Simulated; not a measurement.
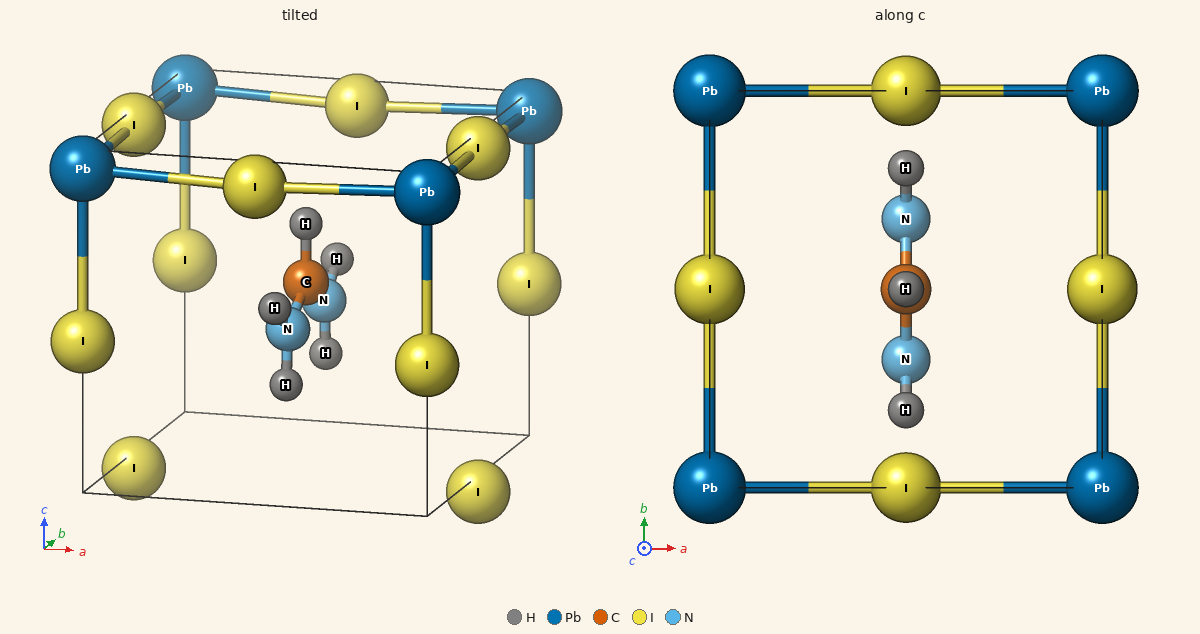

We look at a ball-and-stick model of the crystal slightly off an axis and along the c axis. Lines trace the edges of the conventional unit cell.

H5PbC I3N2, space group Pmm2 (No. 25), a = 6.461 Å, b = 6.528 Å, c = 6.358 Å, α = 90.00°, β = 90.00°, γ = 90.00°. The model was built from a structure listed in the Materials Project. Earlier steps of the study may have refined or changed the cell and positions. A calculation with the program used it as input.

This one geometry was computed with an electronic-structure code (DFT, plane waves, PAW) at five levels of theory: r2SCAN, PBE with spin-orbit coupling, HSE06, PBE and PBE0. It was relaxed beforehand with r2SCAN.

How does the band gap change with the level of theory?

PBE with spin-orbit coupling: a gap of 0.24 eV, direct; PBE: a gap of 1.42 eV, direct; r2SCAN: a gap of 1.74 eV, direct; HSE06: a gap of 1.98 eV, direct; PBE0: a gap of 2.66 eV, direct.

Collect the results in a table.

| level | cutoff (eV) | k-mesh of the run's cell | gap (eV) | pressure (GPa) |
| --- | --- | --- | --- | --- |
| r2SCAN | 500 | 4×4×4 | 1.74 | 0.0 |
| PBE with spin-orbit coupling | 420 | 4×4×4 | 0.24 | 1.1 |
| HSE06 | 420 | 2×2×2 | 1.98 | 0.8 |
| PBE | 420 | 4×4×4 | 1.42 | 1.1 |
| PBE0 | 420 | 2×2×2 | 2.66 | 0.8 |

Gaps are taken on the k-mesh or band path of each run.

Cost: 5 timed runs behind this (inputs of 12 atoms) took 33 to 81 s of wall time each (median 39 s), on one NVIDIA H100 GPU, with 2 threads of AMD EPYC 7R13 (Zen 3). For example: r2SCAN single point, 33 s; PBE band structure, 39 s; HSE06 single point, 78 s; PBE0 single point, 81 s. Each time covers all that its run computed. The hosts were shared with other jobs. The program was a development build.
